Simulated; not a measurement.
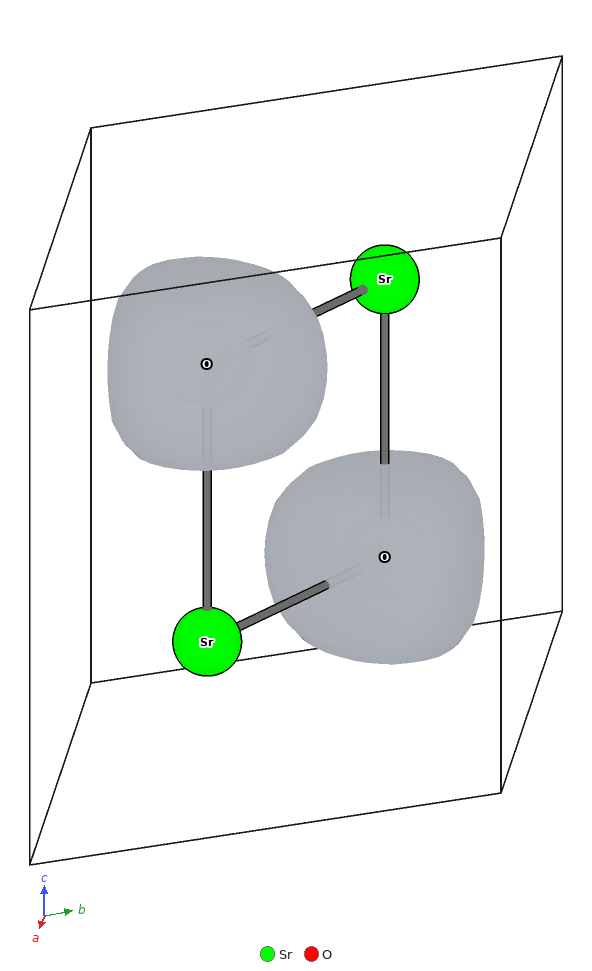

SrO. Isosurface of the ELF at 0.7 (grey), seen at an oblique angle. Core shells and regions of very low density are left out. Sticks mark near contacts.

Space group P6₃/mmc; a cell that goes back to a database of computed crystals (as listed there, or changed since), not necessarily the ambient phase; started from the database structure prototype, which need not be the ambient phase; changed on purpose from its base cell (uniaxial z strain -3.7%); computed pressure about 3 GPa in this cell.

These are results of DFT, HSE06, plane waves, PAW, not measurements.

In a PAW calculation such maps are meaningful between the atoms, not at the nuclei.

```
CELL_PARAMETERS angstrom
4.27002 0.00000 0.00000
-2.13501 3.69795 0.00000
0.00000 0.00000 4.95258
ATOMIC_POSITIONS crystal
Sr 0.33333 0.66667 0.75000
Sr 0.66667 0.33333 0.25000
O 0.33333 0.66667 0.25000
O 0.66667 0.33333 0.75000
```

### What do the ELF domains correspond to?

The ELF exceeds this value in two regions wrapped around O (the valence shell of each), counted in one cell of 4 atoms. Any copies at cell faces, edges or corners count once.

Values along some short contacts:
Sr–O (2.47 Å): the ELF is about 0.10 at the midpoint (an ionic contact with no shared pair).

Cost: the HSE06 single point behind this (4 atoms in its input) needed 28 s of wall time on 4 threads of Arm Neoverse V2, with a peak memory of 1.5 GiB. The command was `dft run input.yaml --threads 4 --pin off --max-ram 4608MiB --backend cpu --events-out ev --progress --plain --runs-dir out`. The host was shared, so the time is rough. The program was a development build.
